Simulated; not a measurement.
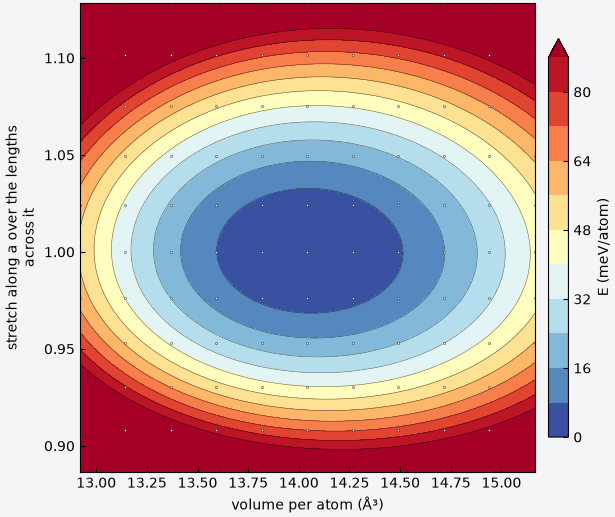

Energy landscape of Al2Ru (Fddd, No. 70; 6 atoms in the cell). The energy is mapped over volume and the cell's shape. The first coordinate is: volume per atom; the second: stretch along a over the lengths across it, relative to the relaxed cell. Nothing is relaxed (fractional coordinates fixed). Grid: 11 × 11 points. Points are written as (first, second). All energies are given in meV/atom relative to the lowest grid point. 66 points of the grid have a gap on the k-mesh. Computed with an electronic-structure code, DFT PBE, scalar-relativistic, plane waves, PAW. Settings: cutoff 420 eV, k-mesh 10×10×10, gaussian smearing 0.03 eV, no spin polarisation.

The picture shows filled contours, dots at the grid points, one colour for all values above the top of the scale. Between grid points the surface is interpolated. 

Q: Summarise what can be read from the map.

A: The lowest grid point is at (14.042 Å³, 1.000). It is the only kind of minimum in the scanned range. The highest grid point, (12.919 Å³, 0.886), lies 186 meV/atom above the lowest. Round the minimum the two coordinates are nearly uncoupled.

Time for the 121 points that were run: 12 min on 4 threads of Intel(R) Xeon(R) Platinum 8259CL CPU @ 2.50GHz (Skylake/Cascade Lake), on a shared host.

PAW datasets: the set soft_1.
